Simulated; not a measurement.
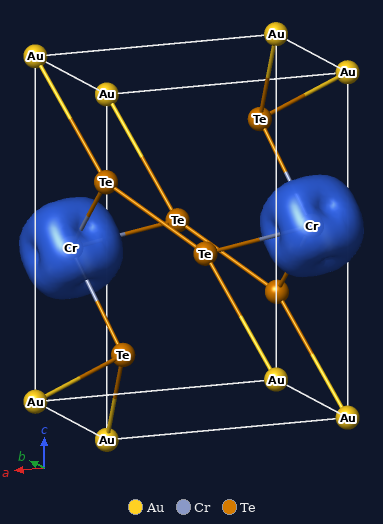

The picture shows: CrTe$_{4}$Au. Isosurface of the magnetisation density (up minus down) at +0.1 e/Å³ (blue), seen at an oblique angle. Sticks mark near contacts.

Space group P2/m; a cell that goes back to a database of computed crystals (as listed there, or changed since), not necessarily the ambient phase; started from the CrTe4Au prototype, which need not be the ambient phase; spin-polarised.

The calculation used an electronic-structure code, DFT PBE, scalar-relativistic, plane waves, PAW.

In a PAW calculation such maps are meaningful between the atoms, not at the nuclei.

```xyz
6
Lattice="5.5626 0.0000 0.0413 0.0000 4.0710 0.0000 -0.0879 0.0000 7.5730" Properties=species:S:1:pos:R:3 pbc="T T T"
Au    0.0000    0.0000    0.0000
Cr   -0.0440    2.0355    3.7865
Te    4.3453    2.0355    1.3720
Te    3.8748    0.0000    4.6998
Te    1.1294    2.0355    6.2424
Te    1.5999    0.0000    2.9145
```

**Describe the spin distribution.**

The largest spin moments sit on Cr: +2.9 μB in one cell of 6 atoms, with smaller moments on other sites: Te (up to −0.06 μB): parallel main moments, as the calculation's own cell holds one site of this kind. The cell of the calculation (6 atoms) carries 2.9 μB of net spin moment.

The run behind this (6 atoms in its input, 3 SCF iterations) took 2.1 min on 4 threads of Arm Neoverse V2, with a peak memory of 2.7 GiB. Launch command: `dft run input.yaml --threads 4 --pin off --max-ram 7168MiB --backend cpu --events-out ev --progress --plain --runs-dir out`. The host was shared with other jobs. The program was a development build.
